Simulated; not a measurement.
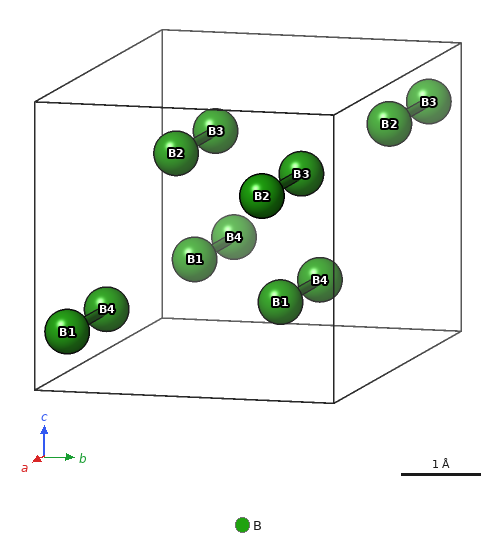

Fig. 1: The structure as given in the input (ball-and-stick view of the cell 2 times as large as that of the calculation, set on its symmetry axes, seen slightly off an axis; atoms are numbered from 1 in the order of the input).

# Two runs on B

System: B (Cmcm, 4 atoms in the cell).
Method of run A: DFT PBEsol, scalar-relativistic, plane waves, PAW, no spin polarisation.

The structure was made by swapping elements on the sites of another compound; it need not be a known phase. Text and figures count atoms from 1; the logs count them from 0 in places.

## Input file, run A
```yaml
crystal:
  lattice:
    - [3.0350957233, -1.9887345898, 0.0]
    - [3.0350957233, 1.9887345898, 0.0]
    - [0.0, 0.0, 3.7393153893]
  atoms:
    - { symbol: B, position: [0.9801726194, 0.3291520296, 0.25] }
    - { symbol: B, position: [0.3291520296, 0.9801726194, 0.75] }
    - { symbol: B, position: [0.0198273806, 0.6708479704, 0.75] }
    - { symbol: B, position: [0.6708479704, 0.0198273806, 0.25] }
basis:
  ecutwfc: 420
kpoints:
  mp_grid: { grid: [6, 6, 6] }
hamiltonian:
  xc: pbesol
scf:
  occupations: { method: gaussian, width: 0.1 }
output:
  forces: true
  stress: true
  eigenvalues: true
```

Hardware: 1 thread of an x86-64 CPU, shared host.

## Output, shortened to warnings, some set-up lines, iterations and results (run A)
```
Basis set: ecut = 420 eV, 877 PW (Γ), exchange–correlation on 50×50×50 points (8 copies of the dense FFT grid, shifted against one another)
Symmetry: 8 space group operations
k-points: 52 of 216
Initial density: superposition of atomic densities (neutral atoms: chi_scale 0, normalization atom), corrected by the library's trained network
[...]
SCF iter   1: F=—  HF=-604.882468 eV  |F-HF|=—  |Δ(HF+E_count)|=         —  Δρ=5.53e-3  dr2=1.57e-2  ethr=1.77e-3  ⟨swp⟩=4.1  Hψ=2828  notcnv=0
SCF iter   2: F=—  HF=-604.879325 eV  |F-HF|=—  |Δ(HF+E_count)|=   3.14e-3  Δρ=3.30e-3  dr2=6.01e-3  ethr=1.31e-4  ⟨swp⟩=1.0  Hψ=936  notcnv=0
SCF iter   3: F=—  HF=-604.877433 eV  |F-HF|=—  |Δ(HF+E_count)|=   1.89e-3  Δρ=2.46e-4  dr2=3.03e-5  ethr=5.01e-5  ⟨swp⟩=2.5  Hψ=837  notcnv=0
SCF iter   4: F=—  HF=-604.877436 eV  |F-HF|=—  |Δ(HF+E_count)|=   2.56e-6  Δρ=1.16e-4  dr2=1.01e-5  ethr=2.52e-7  ⟨swp⟩=2.1  Hψ=815  notcnv=0
SCF iter   5: F=—  HF=-604.877432 eV  |F-HF|=—  |Δ(HF+E_count)|=   3.85e-6  Δρ=1.97e-5  dr2=2.34e-7  ethr=8.39e-8  ⟨swp⟩=2.4  Hψ=825  notcnv=0
SCF iter   6: F=-604.877432 eV  HF=-604.877432 eV  |F-HF|=6.11e-10  |Δ(HF+E_count)|=   8.70e-8  Δρ=1.49e-6  dr2=6.91e-10  ethr=8.33e-10  ⟨swp⟩=4.5  Hψ=1968  notcnv=0
SCF 1 converged in 6 iterations: F = -604.877432 eV  dr2 = 6.91e-10
SCF converged after 6 iterations
Free energy (F): -604.877432 eV
Harris-Foulkes:  -604.877432 eV  (|F-HF|=6.11e-10)
Internal energy: -604.873129 eV  (E = F + TS)
E sigma→0 (E₀):  -604.875280 eV
Entropy (-TS):   -0.004303 eV (-1.076 meV/atom)
Fermi energy:    5.042046 eV
--- Per-component energies (eV) ---
  E_band       = 0.288191
  E_kinetic    = 153.952258
  E_local      = -89.891225  (includes V_loc(G=0)·N_el)
  E_nonlocal   = 45.968964
  E_hartree    = 17.333364
  E_xc         = -114.748732
  E_vxc        = -135.388324  (∫ρ·V_xc dr)
  E_paw        = -300.092829  (= ΣΔE_a)
  E_vpaw       = -9.020237  (= ΣTr[D̂ρ^β])
  E_aug_tail   = -0.000008  (compensation charges beyond the density's cutoff)
  E_ewald      = -317.453766
  E_core_change = 0.058844  (= ΣΔE_core)
  E_smearing   = -0.004303  (= −TS)
  E_closure    = 0.000000  (closes the sum)
  Σ components = -604.877432   (vs F -604.877432, Δ=0.00e0)
--- Forces (eV/Å), atoms counted from 1 ---
  atom   1  B      0.09577158    -0.55974291    -0.00000000
  atom   2  B      0.09577158     0.55974291    -0.00000000
  atom   3  B     -0.09577158     0.55974291     0.00000000
  atom   4  B     -0.09577158    -0.55974291     0.00000000
  max |Σ_I F_I| component: 1.11e-16 eV/Å
--- Stress (GPa, compression-positive) ---
      -51.286179      -0.000000      -0.000000
       -0.000000     -46.227946      -0.000000
       -0.000000      -0.000000     -48.893524
  P = ⅓ Tr σ = -48.8025 GPa (-488.025 kbar)
```

For run B the input was changed thus:
```diff
-  mp_grid: { grid: [6, 6, 6] }
+  mp_grid: { grid: [12, 12, 12] }
```

What does this change do to the results?

The free energy of run B is 1.7 meV per atom lower, which measures how much it depends on this numerical setting. The number of SCF iterations is the same. The irreducible k-points go from 52 to 301.

## Output, shortened to warnings, some set-up lines, iterations and results (run B)
```
Basis set: ecut = 420 eV, 877 PW (Γ), exchange–correlation on 50×50×50 points (8 copies of the dense FFT grid, shifted against one another)
Symmetry: 8 space group operations
k-points: 301 of 1728
Initial density: superposition of atomic densities (neutral atoms: chi_scale 0, normalization atom), corrected by the library's trained network
[...]
SCF iter   1: F=—  HF=-604.889196 eV  |F-HF|=—  |Δ(HF+E_count)|=         —  Δρ=5.61e-3  dr2=1.58e-2  ethr=1.77e-3  ⟨swp⟩=4.3  Hψ=16826  notcnv=0
SCF iter   2: F=—  HF=-604.886043 eV  |F-HF|=—  |Δ(HF+E_count)|=   3.15e-3  Δρ=3.34e-3  dr2=6.03e-3  ethr=1.31e-4  ⟨swp⟩=1.0  Hψ=5418  notcnv=0
SCF iter   3: F=—  HF=-604.884135 eV  |F-HF|=—  |Δ(HF+E_count)|=   1.91e-3  Δρ=2.35e-4  dr2=2.70e-5  ethr=5.03e-5  ⟨swp⟩=2.5  Hψ=4864  notcnv=0
SCF iter   4: F=—  HF=-604.884138 eV  |F-HF|=—  |Δ(HF+E_count)|=   2.44e-6  Δρ=1.05e-4  dr2=8.26e-6  ethr=2.25e-7  ⟨swp⟩=2.1  Hψ=4718  notcnv=0
SCF iter   5: F=—  HF=-604.884135 eV  |F-HF|=—  |Δ(HF+E_count)|=   3.15e-6  Δρ=1.78e-5  dr2=1.86e-7  ethr=6.88e-8  ⟨swp⟩=2.4  Hψ=4757  notcnv=0
SCF iter   6: F=-604.884135 eV  HF=-604.884135 eV  |F-HF|=4.81e-10  |Δ(HF+E_count)|=   6.77e-8  Δρ=1.38e-6  dr2=6.00e-10  ethr=8.33e-10  ⟨swp⟩=4.3  Hψ=10884  notcnv=0
SCF 1 converged in 6 iterations: F = -604.884135 eV  dr2 = 6.00e-10
SCF converged after 6 iterations
Free energy (F): -604.884135 eV
Harris-Foulkes:  -604.884135 eV  (|F-HF|=4.81e-10)
Internal energy: -604.882077 eV  (E = F + TS)
E sigma→0 (E₀):  -604.883106 eV
Entropy (-TS):   -0.002058 eV (-0.514 meV/atom)
Fermi energy:    5.124762 eV
--- Per-component energies (eV) ---
  E_band       = 0.295688
  E_kinetic    = 153.973171
  E_local      = -89.941684  (includes V_loc(G=0)·N_el)
  E_nonlocal   = 45.982597
  E_hartree    = 17.352464
  E_xc         = -114.759169
  E_vxc        = -135.401397  (∫ρ·V_xc dr)
  E_paw        = -300.094526  (= ΣΔE_a)
  E_vpaw       = -9.021948  (= ΣTr[D̂ρ^β])
  E_aug_tail   = -0.000008  (compensation charges beyond the density's cutoff)
  E_ewald      = -317.453766
  E_core_change = 0.058844  (= ΣΔE_core)
  E_smearing   = -0.002058  (= −TS)
  E_closure    = 0.000000  (closes the sum)
  Σ components = -604.884135   (vs F -604.884135, Δ=0.00e0)
--- Forces (eV/Å), atoms counted from 1 ---
  atom   1  B      0.08320704    -0.57497348    -0.00000000
  atom   2  B      0.08320704     0.57497348    -0.00000000
  atom   3  B     -0.08320704     0.57497348     0.00000000
  atom   4  B     -0.08320704    -0.57497348     0.00000000
  max |Σ_I F_I| component: 0.00e0 eV/Å
--- Stress (GPa, compression-positive) ---
      -51.438385      -0.000000      -0.000000
       -0.000000     -45.499080      -0.000000
       -0.000000      -0.000000     -49.315752
  P = ⅓ Tr σ = -48.7511 GPa (-487.511 kbar)
```

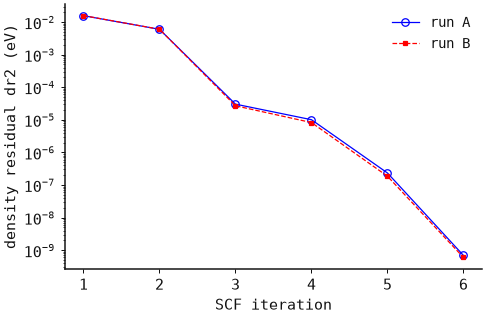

Fig. 2: Convergence of the two runs: density residual dr2 against the SCF iteration. Run A takes 6 iterations in all, and run B takes 6.

## The two runs side by side

| quantity | run A | run B |
| --- | --- | --- |
| outcome | converged | converged |
| free energy per atom (eV) | −151.2194 | −151.2210 |
| energy per atom, smearing taken to zero (eV) | −151.2188 | −151.2208 |
| gap on the mesh (eV) | 0.00 | 0.00 |
| pressure (GPa) | −48.80 | −48.75 |
| largest force (eV/Å) | 0.568 | 0.581 |
| SCF iterations | 6 | 6 |
| irreducible k-points | 52 | 301 |
| plane waves at Γ | 877 | 877 |
| wall time (shared host) | 1 s | 6 s |

For both runs: The cell is under a tension of 49 GPa at this level, so it is not at its volume of zero pressure.
